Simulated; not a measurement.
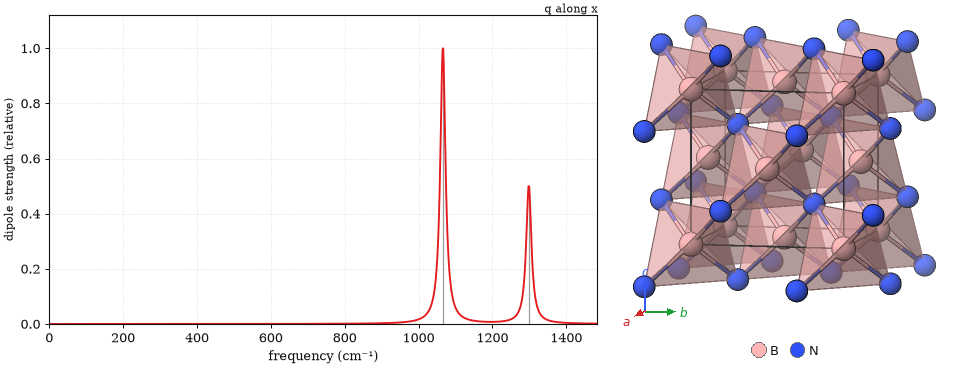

The picture above shows the polar optical modes, transverse and longitudinal, approaching the zone centre along x for BN, space group F-43m (No. 216). Lines are broadened by Lorentzians of 17 cm⁻¹ full width; the spectrum is scaled to its strongest line. The conventional cell is drawn beside the plot.

Starting cell:
```
B N
1.0
     0.00000    1.79401    1.79401
     1.79401    0.00000    1.79401
     1.79401    1.79401    0.00000
B N
1 1
Cartesian
  0.0000 0.0000 0.0000
  2.6910 2.6910 2.6910
```

Computed with an electronic-structure code: optical phonons of an insulator on the approach to the zone centre along x, y and z with the field of polar modes, imaginary frequencies are negative; plane waves with PAW datasets. Level: PBE, no spin polarisation.

wave cutoff 420 eV; k mesh 12×12×12; occupations fixed; pressure 12 GPa.

Question: Which of the stronger lines are transverse and which longitudinal?

Answer: The transverse (TO, twofold) lines lie at 1065.9 and the longitudinal (LO) ones at 1298.5 cm⁻¹, the same along x, y and z by the cubic symmetry.

The computed values:

| at | frequency (cm⁻¹) | degeneracy | dipole strength ((D/Å)²/amu) |
| --- | --- | --- | --- |
| x | 1065.9 | 2 | 27.3 |
| x | 1298.5 | 1 | 13.6 |

Cost: the PBE phonon run behind this took 13 s of wall time on one thread of Arm Neoverse V1, with a peak memory of 0.36 GiB. Command: `dft run input.yaml --threads 1 --pin off --max-ram 3072MiB --backend cpu --events-out ev --progress --plain --runs-dir out`. The host was shared, and the program was a development build.
